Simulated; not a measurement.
## Geometry relaxation of SnO2

System: SnO2 (Pa-3, 12 atoms in the cell).
Method: DFT LDA, scalar-relativistic, plane waves, PAW, no spin polarisation.

The structure derives from a Materials Project entry.

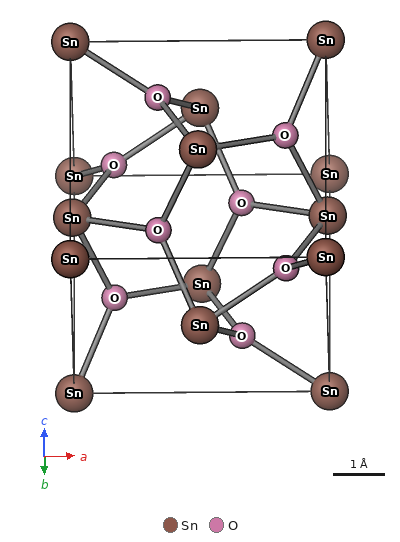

Figure 1. The input geometry (ball-and-stick view of the cell of the calculation, seen at an oblique angle).

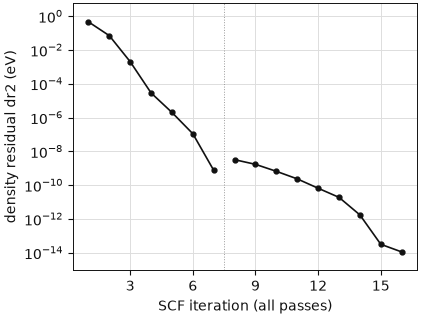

Figure 2. Convergence of the self-consistent field: density residual dr2 against the SCF iteration. The dotted lines part the SCF passes of the relaxation: geometry steps, rejected trials and re-solves on a re-selected basis. The passes take 7 and 9 iterations.

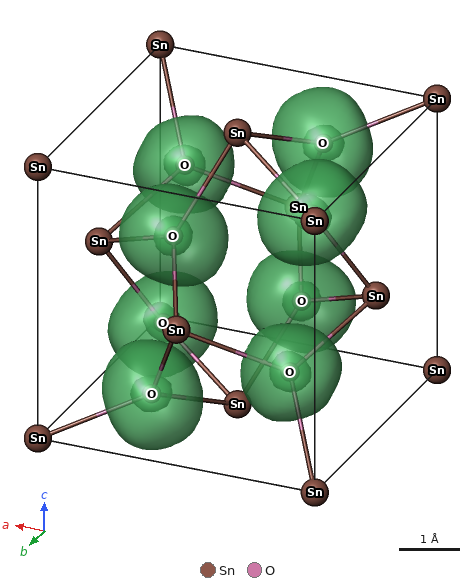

Figure 3. Isosurface of the electron localisation function at 0.65 (green), seen at an oblique angle. Only the valence region is drawn (cores and ρ < 0.01 e/Å³ removed). Sticks mark near contacts. The outline is the cell set on symmetry axes. Values along some short contacts: Sn–O (2.07 Å): the ELF is about 0.25 at the midpoint. The fields are those of the smooth PAW valence density.

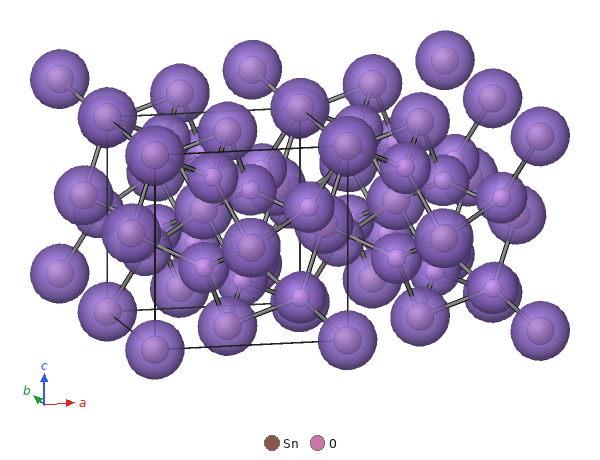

Figure 4. Isosurface of the valence charge density (pseudo) at 1.5 e/Å³ (purple), seen slightly off an axis. Sticks mark near contacts. The outline is the cell set on symmetry axes. At this value the density breaks into separate islands; it holds about 60 % of the electrons treated as valence (semicore included). It is pinched off along the Sn–O (2.07 Å) contacts. On the grid the lowest density along these lines, outside the cores, is 0.66 e/Å³ (Sn–O, 2.07 Å).

The input that produced these results follows, with the program's output.

The input
```yaml
crystal:
  lattice:
    - [5.0679172417, 0.0, 0.0]
    - [0.0, 5.0679172417, 0.0]
    - [0.0, 0.0, 5.0679172417]
  atoms:
    - { symbol: Sn, position: [0.0, 0.5, 0.5] }
    - { symbol: Sn, position: [0.5, 0.5, 0.0] }
    - { symbol: Sn, position: [0.5, 0.0, 0.5] }
    - { symbol: Sn, position: [0.0, 0.0, 0.0] }
    - { symbol: O, position: [0.3396403698, 0.1603596302, 0.8396403698] }
    - { symbol: O, position: [0.1603596302, 0.8396403698, 0.3396403698] }
    - { symbol: O, position: [0.8396403698, 0.3396403698, 0.1603596302] }
    - { symbol: O, position: [0.6603596302, 0.6603596302, 0.6603596302] }
    - { symbol: O, position: [0.3396403698, 0.3396403698, 0.3396403698] }
    - { symbol: O, position: [0.1603596302, 0.6603596302, 0.8396403698] }
    - { symbol: O, position: [0.8396403698, 0.1603596302, 0.6603596302] }
    - { symbol: O, position: [0.6603596302, 0.8396403698, 0.1603596302] }
basis:
  ecutwfc: 420
kpoints:
  mp_grid: { grid: [6, 6, 6] }
hamiltonian:
  xc: lda
scf:
  occupations: { method: gaussian, width: 0.02 }
output:
  forces: true
  stress: true
  eigenvalues: true
  write_density: true
  write_potential: true
  elf: true
  volumetric_format: npy
relax:
  adjacent_minimum: "off"
  f_tol: 0.005
  max_steps: 80
  cell: { stress_tol: 0.05 }
```

Command:
```bash
dft run input.yaml --threads 2 --pin off --max-ram 5120MiB --backend cpu --events-out ev --progress --plain --runs-dir out
```

Output
```
Engine: dft, x86_64-unknown-linux-gnu
Pseudopotentials: kind: paw
Pseudopotential: Sn, paw, valence charge 14, recommended cutoff 420 eV (normal), Sn.paw
Pseudopotential: O, paw, valence charge 6, recommended cutoff 420 eV (normal), O.paw
Functional definition: SPW92
  exchange = slater_x
  correlation = pw_c
Crystal: 12 atoms, lattice volume = 130.163 Å³
Basis set: ecut = 420 eV, 2517 PW (Γ)
Bands: 64, of which v1, the nominal top of the filled ones, is band 52 counted from 1 (51 counted from 0)
Symmetry: 24 space group operations
Space group: Pa-3 (ITA 205), of the structure as read, at distance tolerance 5.1e-5 Å
k-points: 24 of 216
Non-local potential: Sn, projectors of the file, l = 0: 2, l = 1: 2, l = 2: 2, l = 3: 2
Non-local potential: O, projectors of the file, l = 0: 2, l = 1: 2, l = 2: 1
PAW form: soft (Blöchl's): semilocal exchange-correlation on the pseudo side does not see the compensation charge
PAW frozen core: Sn, regenerated for the run's functional, and the local potential with it (the file was generated under x = pbe(κ = 0.804, μ = 0.2195149727645171), c = pbe(β = 0.06672455060314922))
PAW frozen core: O, regenerated for the run's functional, and the local potential with it (the file was generated under x = pbe(κ = 0.804, μ = 0.2195149727645171), c = pbe(β = 0.06672455060314922))
PAW one-centre angular grid: Sn, 590 points (default); XC on 64 Gauss nodes
PAW one-centre angular grid: O, 110 points (default); XC on 64 Gauss nodes
Initial density: superposition of atomic densities (neutral atoms: chi_scale 0, normalization atom), corrected by the library's trained network
Initial wavefunctions: pseudopotential atomic-orbital guess
Functional: x = slater, c = lda
SCF iter   1: F=—  HF=-27960.007581 eV  |F-HF|=—  |Δ(HF+E_count)|=         —  Δρ=2.08e-2  dr2=4.58e-1  ethr=1.77e-3  ⟨swp⟩=6.3  Hψ=6175  notcnv=0  defer=8
preconditioner: auto → Resta (q_TF=auto, 2.628 Å⁻¹)  ε∞=4.0  [insulator: Δε(μ)=0.930 eV  Ē_g=19.221 eV  σ=0.020 eV  W_gap=1.00  n_scr=32 (ndim 8)  ℏωp=33.2 eV  f_vac=0.000  D(μ)=0.00/eV (n_scr^D=0)  ε∞_Penn≈4.0]
SCF iter   2: F=—  HF=-27959.887796 eV  |F-HF|=—  |Δ(HF+E_count)|=   1.20e-1  Δρ=7.84e-3  dr2=6.96e-2  ethr=4.41e-4  ⟨swp⟩=3.0  Hψ=2504  notcnv=0  defer=176
SCF iter   3: F=—  HF=-27959.867701 eV  |F-HF|=—  |Δ(HF+E_count)|=   2.01e-2  Δρ=1.56e-3  dr2=2.00e-3  ethr=6.69e-5  ⟨swp⟩=2.5  Hψ=2430  notcnv=0  defer=176
SCF iter   4: F=—  HF=-27959.867151 eV  |F-HF|=—  |Δ(HF+E_count)|=   5.50e-4  Δρ=1.99e-4  dr2=2.84e-5  ethr=1.92e-6  ⟨swp⟩=2.6  Hψ=2322  notcnv=0  defer=176
SCF iter   5: F=—  HF=-27959.867131 eV  |F-HF|=—  |Δ(HF+E_count)|=   2.00e-5  Δρ=5.83e-5  dr2=1.99e-6  ethr=2.73e-8  ⟨swp⟩=2.4  Hψ=2553  notcnv=0  defer=176
SCF iter   6: F=—  HF=-27959.867131 eV  |F-HF|=—  |Δ(HF+E_count)|=   7.99e-7  Δρ=1.14e-5  dr2=1.09e-7  ethr=1.91e-9  ⟨swp⟩=2.7  Hψ=2644  notcnv=0  defer=176
SCF iter   7: F=-27959.867131 eV  HF=-27959.867131 eV  |F-HF|=6.18e-11  |Δ(HF+E_count)|=   2.58e-8  Δρ=8.24e-7  dr2=7.48e-10  ethr=9.62e-11  ⟨swp⟩=15.2  Hψ=11175  notcnv=0
SCF 1 converged in 7 iterations: F = -27959.867131 eV  dr2 = 7.48e-10
  greatest PAW one-centre occupation: 0.997 electrons in one spin orbital (limit 2), on the Sn atom at site 3 (counted from 0), in its partial waves of l = 2
relax step   1: F+E_penalty+E_count = -27959.86713143 eV  Δ(F+E_penalty+E_count) = +0.000e0 eV  max|allowed force component| = 2.759e-4 eV/Å  Δτ_max = 0.0000 Å  P = +0.006 GPa  Ω = 130.163 Å³  (7 SCF iters, dr2 threshold 1.00e-7 eV, accepted)
Initial density: handed on by an earlier stage of this run
Initial wavefunctions: pseudopotential atomic-orbital guess (no wavefunctions were taken with the density)
iter 1 solved again at ethr=6.78e-8 eV; its pass at ethr=3.10e-3 eV (dr2=7.05e-5 eV) is discarded
SCF iter   1: F=—  HF=-27959.867133 eV  |F-HF|=—  |Δ(HF+E_count)|=         —  Δρ=1.80e-6  dr2=3.19e-9  ethr=6.78e-8  ⟨swp⟩=3.4  Hψ=10485  notcnv=0
eigensolver tolerance schedule: the retry pair's looser diagonalisation over-reported the residual by 22081.18 of it (diagonalisation noise at 0.93 of the residual, at the tolerance the schedule requests for it); recorded, not acted on — ethr = c·dr2/N_el stays at c = 1.0e-1
preconditioner: auto → Resta (q_TF=auto, 2.628 Å⁻¹)  ε∞=4.0  [insulator: Δε(μ)=1.089 eV  Ē_g=19.288 eV  σ=0.020 eV  W_gap=1.00  n_scr=32 (ndim 8)  ℏωp=33.2 eV  f_vac=0.000  D(μ)=0.00/eV (n_scr^D=0)  ε∞_Penn≈4.0]
SCF iter   2: F=—  HF=-27959.867131 eV  |F-HF|=—  |Δ(HF+E_count)|=   1.86e-6  Δρ=1.41e-6  dr2=1.69e-9  ethr=3.07e-12  ⟨swp⟩=4.0  Hψ=4411  notcnv=0
SCF iter   3: F=—  HF=-27959.867131 eV  |F-HF|=—  |Δ(HF+E_count)|=  2.80e-10  Δρ=8.45e-7  dr2=6.53e-10  ethr=1.63e-12  ⟨swp⟩=1.0  Hψ=1536  notcnv=0
SCF iter   4: F=—  HF=-27959.867131 eV  |F-HF|=—  |Δ(HF+E_count)|=  6.55e-11  Δρ=5.27e-7  dr2=2.33e-10  ethr=1.00e-12  ⟨swp⟩=2.0  Hψ=2255  notcnv=0
iter 5 did not close the SCF: its close was put off for the readings that it lacked (scf_convergence_deferred on its scf_iter line)
SCF iter   5: F=-27959.867131 eV  HF=-27959.867131 eV  |F-HF|=5.09e-11  |Δ(HF+E_count)|=  5.09e-11  Δρ=2.73e-7  dr2=6.52e-11  ethr=1.00e-12  ⟨swp⟩=1.0  Hψ=1536  notcnv=0
iter 6 did not close the SCF: its close was put off for the readings that it lacked (scf_convergence_deferred on its scf_iter line)
SCF iter   6: F=-27959.867131 eV  HF=-27959.867131 eV  |F-HF|=7.28e-12  |Δ(HF+E_count)|=  1.46e-11  Δρ=1.45e-7  dr2=1.88e-11  ethr=1.00e-12  ⟨swp⟩=1.0  Hψ=1536  notcnv=0
iter 7 did not close the SCF: its close was put off for the readings that it lacked (scf_convergence_deferred on its scf_iter line)
SCF iter   7: F=-27959.867131 eV  HF=-27959.867131 eV  |F-HF|=0.00e0  |Δ(HF+E_count)|=    0.00e0  Δρ=4.35e-8  dr2=1.72e-12  ethr=1.00e-12  ⟨swp⟩=1.0  Hψ=1536  notcnv=0
iter 8 did not close the SCF: its close was put off for the readings that it lacked (scf_convergence_deferred on its scf_iter line)
SCF iter   8: F=-27959.867131 eV  HF=-27959.867131 eV  |F-HF|=3.64e-12  |Δ(HF+E_count)|=  7.28e-12  Δρ=5.91e-9  dr2=3.14e-14  ethr=1.00e-12  ⟨swp⟩=1.0  Hψ=1536  notcnv=0
SCF iter   9: F=-27959.867131 eV  HF=-27959.867131 eV  |F-HF|=1.09e-11  |Δ(HF+E_count)|=  7.28e-12  Δρ=3.21e-9  dr2=1.11e-14  ethr=1.00e-12  ⟨swp⟩=3.4  Hψ=4562  notcnv=0
SCF 2 converged in 9 iterations: F = -27959.867131 eV  dr2 = 1.11e-14
relax step   2: F+E_penalty+E_count = -27959.86713143 eV  Δ(F+E_penalty+E_count) = -1.091e-10 eV  max|allowed force component| = 2.740e-4 eV/Å  Δτ_max = 0.0000 Å  P = +0.006 GPa  Ω = 130.163 Å³  stress off target by 6.38e-3 GPa  SCF on the basis re-selected at this cell (its energy is not comparable with the rows above)  (9 SCF iters)
basis re-selected at this cell: Δ(F+E_penalty+E_count) = -1.091e-10 eV, ΔP = -0.000 GPa vs the last step (what re-selecting the basis moved, of the pressure what is left beyond the Pulay correction that the steps carried, after the strain that the cell walked since its last selection, with what the two solves' SCF thresholds leave and, on support functions, any second-order correction that the steps lacked; it is no measure of the basis error at this ecutwfc). This SCF's stress stands 6.38e-3 GPa from its target on what of the cell is left free (relax.cell.stress_tol is 5.00e-2 GPa) and its largest allowed force component is 2.74e-4 eV/Å (relax.f_tol is 5.00e-3 eV/Å): within both
SCF converged after 9 iterations
Free energy (F): -27959.867131 eV
Harris-Foulkes:  -27959.867131 eV  (|F-HF|=1.09e-11)
Internal energy: -27959.867131 eV  (E = F + TS)
E sigma→0 (E₀):  -27959.867131 eV
Fermi energy:    11.249959 eV
--- Per-component energies (eV) ---
  E_band       = -88.576194
  E_kinetic    = 2164.753436
  E_local      = -4751.124396  (includes V_loc(G=0)·N_el)
  E_nonlocal   = 301.637040
  E_hartree    = 2557.289997
  E_xc         = -2086.086563
  E_vxc        = -1131.555883  (∫ρ·V_xc dr)
  E_paw        = -17203.573197  (= ΣΔE_a)
  E_vpaw       = -1786.886435  (= ΣTr[D̂ρ^β])
  E_aug_tail   = 0.020052  (compensation charges beyond the density's cutoff)
  E_ewald      = -8945.258466
  E_core_change = 2.474965  (= ΣΔE_core)
  E_smearing   = -0.000000  (= −TS)
  E_closure    = -0.000000  (closes the sum)
  Σ components = -27959.867131   (vs F -27959.867131, Δ=0.00e0)
--- Forces (eV/Å), atoms counted from 1 ---
  atom   1  Sn     0.00000000     0.00000000     0.00000000
  atom   2  Sn     0.00000000     0.00000000     0.00000000
  atom   3  Sn     0.00000000    -0.00000000     0.00000000
  atom   4  Sn     0.00000000    -0.00000000     0.00000000
  atom   5  O      0.00027404    -0.00027404     0.00027404
  atom   6  O     -0.00027404     0.00027404     0.00027404
  atom   7  O      0.00027404     0.00027404    -0.00027404
  atom   8  O     -0.00027404    -0.00027404    -0.00027404
  atom   9  O      0.00027404     0.00027404     0.00027404
  atom  10  O     -0.00027404    -0.00027404     0.00027404
  atom  11  O      0.00027404    -0.00027404    -0.00027404
  atom  12  O     -0.00027404     0.00027404    -0.00027404
  max |Σ_I F_I| component: 2.54e-17 eV/Å
--- Stress (GPa, compression-positive) ---
        0.006377      -0.000000       0.000000
       -0.000000       0.006377       0.000000
        0.000000       0.000000       0.006377
  P = ⅓ Tr σ = 0.0064 GPa (0.064 kbar)
--- Band table (eV; the first three rows and the last of 24) ---
  k-point 0: bands = ["-10.0698", "-10.0698", "-10.0698", "-9.2201", "-9.2201", "-9.2201", "-9.1529", "-9.1529", "-9.1239", "-9.0694", "-9.0694", "-9.0694", "-8.9991", "-8.9991", "-8.9991", "-8.9151", "-8.9151", "-8.9112", "-8.9112", "-8.9112", "-8.1678", "-6.3291", "-6.3291", "-6.3291", "-5.1972", "-4.2743", "-4.2743", "-4.2743", "3.3710", "3.3710", "3.3710", "5.2161", "5.2161", "5.2161", "5.6333", "5.6333", "8.0163", "8.0163", "8.0163", "8.4860", "8.4860", "8.4860", "8.8125", "9.6152", "9.6152", "9.6152", "10.0056", "10.0056", "10.4020", "10.6144", "10.6144", "10.6144", "11.7942", "16.9162", "16.9162", "16.9162", "18.3477", "18.3477", "18.3477", "19.3722", "19.3722", "19.3722", "19.7731", "22.2908"]
  k-point 1: bands = ["-10.0346", "-10.0320", "-10.0249", "-9.2661", "-9.2524", "-9.2361", "-9.2121", "-9.1527", "-9.1080", "-9.0774", "-9.0629", "-9.0629", "-9.0213", "-9.0124", "-9.0011", "-8.9333", "-8.9198", "-8.9181", "-8.9179", "-8.9134", "-8.0919", "-6.5144", "-6.1912", "-6.1589", "-5.1793", "-4.3808", "-4.3391", "-4.3004", "3.1642", "3.2393", "3.6207", "5.2637", "5.3160", "5.4849", "5.5889", "6.0254", "7.7501", "7.7720", "8.0039", "8.2177", "8.6137", "8.6329", "8.7240", "9.5402", "9.6081", "9.6950", "9.8077", "9.9522", "10.2896", "10.4989", "10.5768", "10.6358", "12.5283", "16.4571", "16.5598", "16.7603", "18.4489", "18.5623", "18.8173", "19.3221", "19.4301", "19.6857", "19.7559", "21.8684"]
  k-point 2: bands = ["-9.9435", "-9.9373", "-9.8939", "-9.4485", "-9.3828", "-9.3722", "-9.1920", "-9.1565", "-9.0901", "-9.0749", "-9.0576", "-9.0498", "-9.0262", "-9.0212", "-9.0028", "-8.9614", "-8.9380", "-8.9349", "-8.9230", "-8.9186", "-7.8510", "-6.9550", "-5.8499", "-5.7307", "-5.2121", "-4.7068", "-4.4545", "-4.3720", "2.8845", "2.9804", "4.3265", "5.3672", "5.5176", "5.5374", "6.1428", "6.7025", "7.0048", "7.3035", "7.3876", "8.4988", "8.5622", "8.7449", "8.8682", "9.0817", "9.4263", "9.6522", "9.8407", "10.0516", "10.0741", "10.4185", "10.6238", "10.6764", "13.7038", "15.7989", "15.9376", "16.3411", "18.5441", "18.6636", "19.2411", "19.6656", "19.6715", "20.0354", "20.3836", "21.1375"]
  k-point 23: bands = ["-9.9273", "-9.9273", "-9.9273", "-9.9273", "-9.1835", "-9.1835", "-9.1835", "-9.1835", "-9.0835", "-9.0835", "-9.0835", "-9.0835", "-8.9531", "-8.9531", "-8.9531", "-8.9531", "-8.9346", "-8.9346", "-8.9346", "-8.9346", "-6.3356", "-6.3356", "-6.3356", "-6.3356", "-5.2103", "-5.2103", "-5.2103", "-5.2103", "4.5267", "4.5267", "4.5267", "4.5267", "6.4555", "6.4555", "6.4555", "6.4555", "6.8633", "6.8633", "6.8633", "6.8633", "8.9209", "8.9209", "8.9209", "8.9209", "9.5042", "9.5042", "9.5042", "9.5042", "10.0358", "10.0358", "10.0358", "10.0358", "16.1732", "16.1732", "16.1732", "16.1732", "18.2407", "18.2407", "18.2407", "18.2407", "22.0064", "22.0064", "22.0064", "22.0064"]
--- Relaxed structure (1 steps of the walk, 1 accepted, 1 SCFs on fresh bases) ---
  F+E_penalty+E_count = -27959.86713143 eV   max|allowed force component| = 2.740e-4 eV/Å   (the final SCF, on the basis selected at the relaxed cell)
  cell:  # Å, volume = 130.1633 Å³
    - [5.0679172417, 0.0, 0.0]
    - [0.0, 5.0679172417, 0.0]
    - [0.0, 0.0, 5.0679172417]
  atoms:
    - { symbol: Sn, position: [0.0, 0.5, 0.5] }
    - { symbol: Sn, position: [0.5, 0.5, 0.0] }
    - { symbol: Sn, position: [0.5, 0.0, 0.5] }
    - { symbol: Sn, position: [0.0, 0.0, 0.0] }
    - { symbol: O, position: [0.3396403698, 0.1603596302, 0.8396403698] }
    - { symbol: O, position: [0.1603596302, 0.8396403698, 0.3396403698] }
    - { symbol: O, position: [0.8396403698, 0.3396403698, 0.1603596302] }
    - { symbol: O, position: [0.6603596302, 0.6603596302, 0.6603596302] }
    - { symbol: O, position: [0.3396403698, 0.3396403698, 0.3396403698] }
    - { symbol: O, position: [0.1603596302, 0.6603596302, 0.8396403698] }
    - { symbol: O, position: [0.8396403698, 0.1603596302, 0.6603596302] }
    - { symbol: O, position: [0.6603596302, 0.8396403698, 0.1603596302] }
```

Trajectory as extended XYZ (Å, eV, eV/Å), 2 frames, from step=1 to step=2
```
12
Lattice="5.0679 0.0000 0.0000 0.0000 5.0679 0.0000 0.0000 0.0000 5.0679" Properties=species:S:1:pos:R:3:forces:R:3 step=1 energy=-27959.86713 pressure_GPa=0.01
Sn    0.0000    2.5340    2.5340    0.0000   0.0000   0.0000
Sn    2.5340    2.5340    0.0000    0.0000   0.0000   0.0000
Sn    2.5340    0.0000    2.5340    0.0000   0.0000   0.0000
Sn    0.0000    0.0000    0.0000    0.0000   0.0000   0.0000
O     1.7213    0.8127    4.2552    0.0003  -0.0003   0.0003
O     0.8127    4.2552    1.7213   -0.0003   0.0003   0.0003
O     4.2552    1.7213    0.8127    0.0003   0.0003  -0.0003
O     3.3466    3.3466    3.3466   -0.0003  -0.0003  -0.0003
O     1.7213    1.7213    1.7213    0.0003   0.0003   0.0003
O     0.8127    3.3466    4.2552   -0.0003  -0.0003   0.0003
O     4.2552    0.8127    3.3466    0.0003  -0.0003  -0.0003
O     3.3466    4.2552    0.8127   -0.0003   0.0003  -0.0003
12
Lattice="5.0679 0.0000 0.0000 0.0000 5.0679 0.0000 0.0000 0.0000 5.0679" Properties=species:S:1:pos:R:3:forces:R:3 step=2 energy=-27959.86713 pressure_GPa=0.01
Sn    0.0000    2.5340    2.5340    0.0000   0.0000   0.0000
Sn    2.5340    2.5340    0.0000    0.0000   0.0000   0.0000
Sn    2.5340    0.0000    2.5340    0.0000   0.0000   0.0000
Sn    0.0000    0.0000    0.0000    0.0000   0.0000   0.0000
O     1.7213    0.8127    4.2552    0.0003  -0.0003   0.0003
O     0.8127    4.2552    1.7213   -0.0003   0.0003   0.0003
O     4.2552    1.7213    0.8127    0.0003   0.0003  -0.0003
O     3.3466    3.3466    3.3466   -0.0003  -0.0003  -0.0003
O     1.7213    1.7213    1.7213    0.0003   0.0003   0.0003
O     0.8127    3.3466    4.2552   -0.0003  -0.0003   0.0003
O     4.2552    0.8127    3.3466    0.0003  -0.0003  -0.0003
O     3.3466    4.2552    0.8127   -0.0003   0.0003  -0.0003
```

Results in brief

- outcome: converged
- space group (tolerance 0.01 Å): Pa-3 (205)
- electrons treated: 104
- free energy: −27959.8671 eV
- Fermi energy: 11.250 eV
- gap on the k-point mesh: 1.09 eV
- pressure: 0.01 GPa
- final volume: 130.16 Å³
- largest force (length of the vector) at the end: under 0.001 eV/Å
- final cell: a = 5.068 Å, b = 5.068 Å, c = 5.068 Å, α = 90.00°, β = 90.00°, γ = 90.00°
- hardware: 2 threads of Intel Xeon @ 2.50GHz (Skylake/Cascade Lake), 189 GiB of memory available, shared host
- wall time: 37 s (CPU time 70 s)
- peak memory: 0.53 GiB
